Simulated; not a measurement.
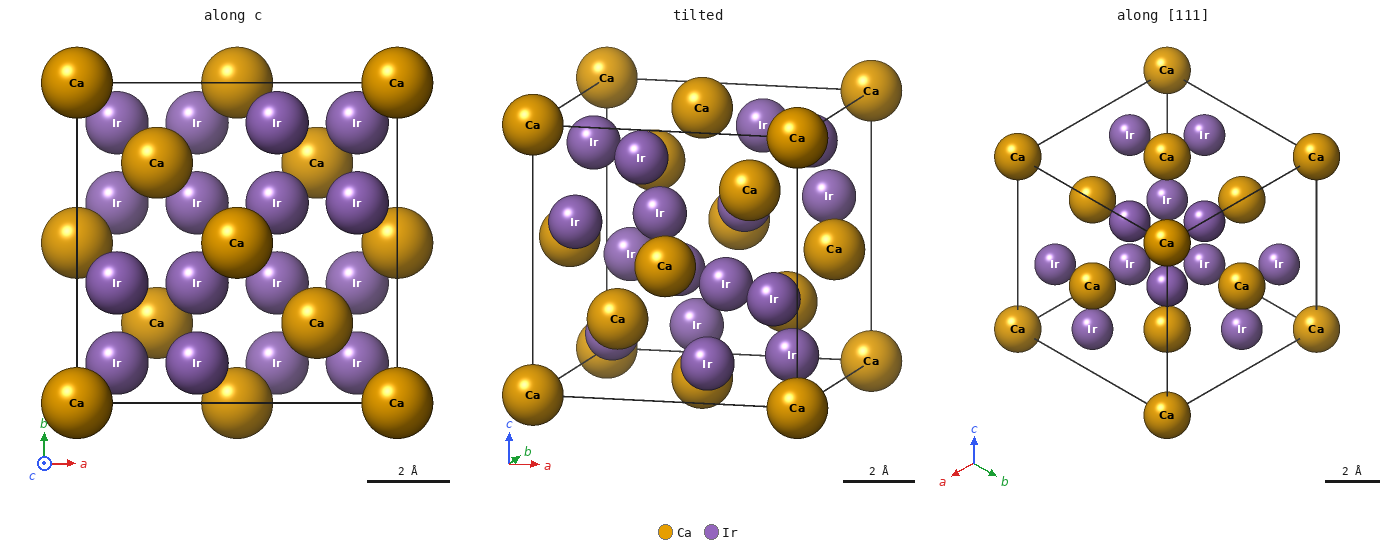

An orthographic spheres-only view of the structure, along the c axis, slightly off an axis and along [111]. The wireframe shows the conventional unit cell.

Lattice: a = 7.823 Å, b = 7.823 Å, c = 7.823 Å, α = 90.00°, β = 90.00°, γ = 90.00°.

What composition does the cell have?

CaIr₂. The cell holds 8 Ca, 16 Ir, counting shared atoms by their share.

What are the crystal system and the lattice centring?

Face-centred cubic.

Name the space group.

Fd-3m (No. 227), with Ca on 8a and Ir on 16d.

Structure type?

Cubic Laves phase (C15, MgCu₂ type).

The model was built from a structure listed in the Materials Project. The cell was then strained or its atoms displaced on purpose. It was the input of a calculation with the program.

At this level of theory the cell isn't at rest (stretched, at -13 GPa), so its distances can differ from those at equilibrium, the more so the softer the solid.

The PBE single point behind this (6 atoms in its input) took 2.5 s on 2 threads of Intel Xeon 6975P-C (Granite Rapids), with a peak memory of 0.53 GiB. The host was shared, so the time is rough. The program was a development build.
